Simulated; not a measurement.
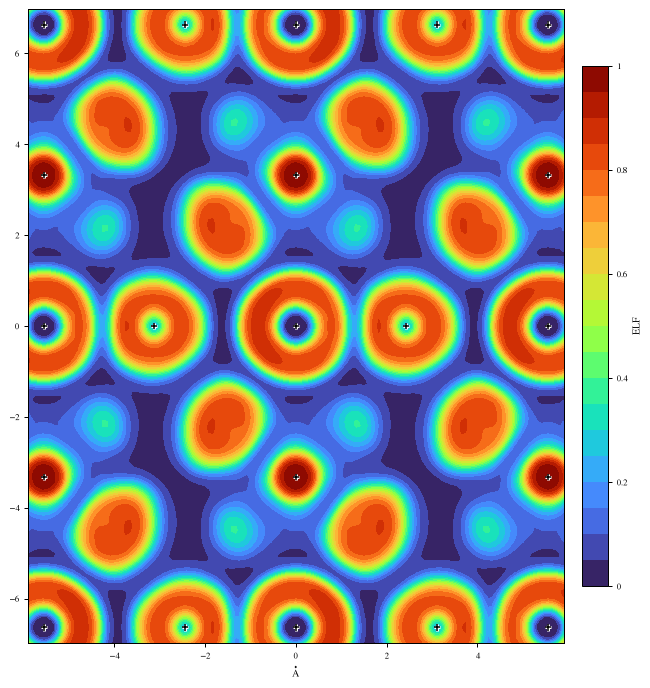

The electron localisation function on a plane through atoms (crosses mark nuclei in the plane).

Theory: Kohn-Sham DFT of a periodic cell, RPBE, built-in PAW.

Candidates:
A. LaCoO3, a = 5.55 Å, b = 5.55 Å, c = 13.27 Å, α = 90.00°, β = 90.00°, γ = 120.00°. Space group R-3c; spin-polarised.
B. C, a = 2.53 Å, b = 2.53 Å, c = 12.49 Å, α = 90.00°, β = 90.00°, γ = 120.00°. Space group P6₃/mmc.

> Which candidate gave the map?

Candidate A: LaCoO3 on the (100) plane of the conventional cell, which holds La, Co and O. La–O (2.43 Å): the ELF is about 0.25 at the midpoint; no shared electron pair shows on this line.

Of two timed runs behind this (RPBE cell relaxation), the shorter took 16 s of wall time and the longer 2.3 min, on 4 threads of Intel Xeon at 2.7 GHz. Shared hosts; development build.
